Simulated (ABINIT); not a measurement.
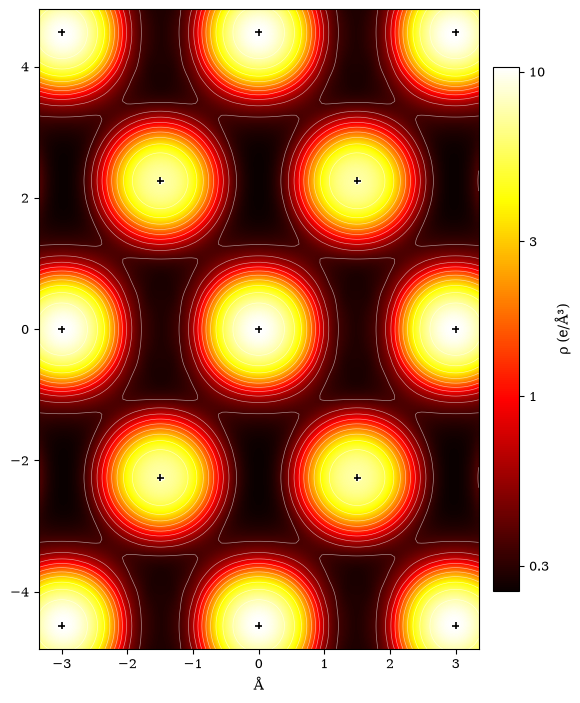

The valence charge density (pseudo) on a plane through atoms (crosses mark nuclei in the plane).

Level of theory: Kohn-Sham DFT of a periodic cell, PBE, JTH PAW PBE v2.0 (ABINIT 10.8.3).

Candidates:
A. NbRu, a = 3.00 Å, b = 3.00 Å, c = 3.38 Å, α = 90.00°, β = 90.00°, γ = 90.00°. Space group P4/mmm; computed pressure about 12 GPa in this cell.
B. In2Pt, a = 6.36 Å, b = 6.36 Å, c = 6.36 Å, α = 90.00°, β = 90.00°, γ = 90.00°. Space group Fm-3m; computed pressure about 5 GPa in this cell.
C. ZrN, a = 4.60 Å, b = 4.60 Å, c = 4.60 Å, α = 90.00°, β = 90.00°, γ = 90.00°. Space group Fm-3m.

> Which system is this?

Candidate A: NbRu on the (101̄) plane of the conventional cell, which holds Ru and Nb. Nb–Ru (2.71 Å): the density is about 0.37 e/Å³ at the midpoint. Ru–Ru (3.00 Å): the density is about 0.28 e/Å³ at the midpoint.

Wall time of the runs: PBE band structure (2 atoms), 48 s; PBE single point (2 runs, 2 to 3 atoms), 50 to 52 s each. They ran on one thread of various Arm Neoverse processors. Each time covers all that its run computed. The hosts were shared, so the times are rough.
